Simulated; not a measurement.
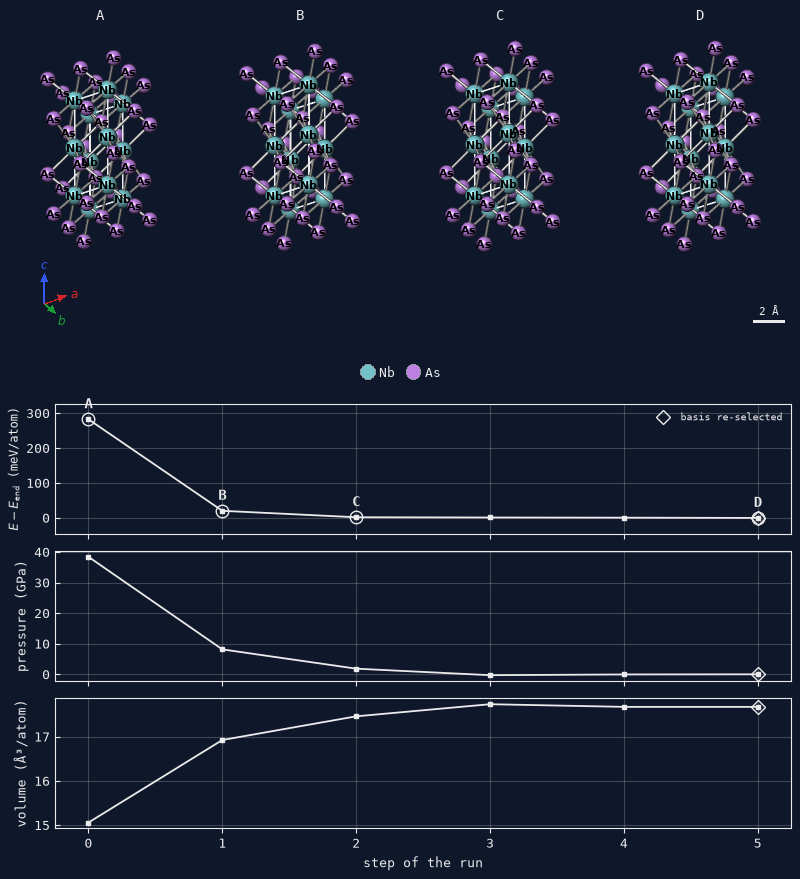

Frames of a relaxation of solid NbAs (a generated structure, set up in P6_3/mmc) (coarse preliminary run), marked on the history of the run. A ball-and-stick model of the cell of the calculation, seen from a free direction.

Case: N → As, Ta → Nb on all its sites, cell and atoms relaxed.

Level of theory: DFT PBE, scalar-relativistic, plane waves, PAW.

Input file:
```yaml
crystal:
  lattice:
    - [3.2493201615, 0.0, 0.0]
    - [-1.6246600807, 2.8139938049, 0.0]
    - [0.0, 0.0, 6.5884674015]
  atoms:
    - { symbol: Nb, position: [0.0, 0.0, 0.0] }
    - { symbol: Nb, position: [0.0, 0.0, 0.5] }
    - { symbol: As, position: [0.3333333333, 0.6666666667, 0.25] }
    - { symbol: As, position: [0.6666666667, 0.3333333333, 0.75] }
basis:
  ecutwfc: 420
kpoints:
  mp_grid: { grid: [6, 6, 4] }
hamiltonian:
  xc: pbe
scf:
  occupations: { method: gaussian, width: 0.1 }
output:
  forces: true
  stress: true
  eigenvalues: true
relax:
  adjacent_minimum: "off"
  f_tol: 0.05
  max_steps: 60
  cell: { stress_tol: 0.5 }
```

Run as
```bash
dft run input.yaml --threads 1 --pin off --max-ram 2560MiB --backend cpu --events-out ev --progress --plain --runs-dir out
```

> What happens along the run?

The atoms keep their places relative to the cell (all moves are under 0.005 Å). The drawn cell changes as follows: a = b 3.249 → 3.400 Å (+4.6 %), c 6.588 → 7.061 Å (+7.2 %); the volume changes by +17.4 %. Among the contacts that change: Nb1–Nb1 3.249 → 3.400 Å, Nb1–As3 2.496 → 2.640 Å. The space group stays P6_3/mmc (No. 194). Over 4 accepted moves (5 points after the start) the energy falls by 283 meV per atom. All forces vanish by symmetry, so only the cell relaxes. The pressure goes from 38.45 to 0.03 GPa. The SCF was repeated once at an unchanged geometry on a basis and grid sized afresh for the cell, which shifted the energy by 0.8 meV per atom at most. Cost: 15 s on 1 thread of Arm Neoverse V2, on a shared host, peak memory 0.35 GiB. Energy changes below include the shifts from bases selected anew. From step 0 to 1: volume +12.4 %, energy −262 meV per atom. From step 1 to 2: volume +3.2 %, energy −18.5 meV per atom. From step 2 to 5: volume +1.2 %, energy −2.0 meV per atom.

```csv
step,"E − E(0), meV/atom","pressure, GPa","volume, Å³/atom",note
0,0.00,38.45,15.061,
1,-262.16,8.18,16.927,
2,-280.65,1.88,17.462,
3,-281.34,-0.25,17.736,
4,-281.84,-0.01,17.675,
5,-282.62,0.03,17.675,"same geometry, new basis"
```
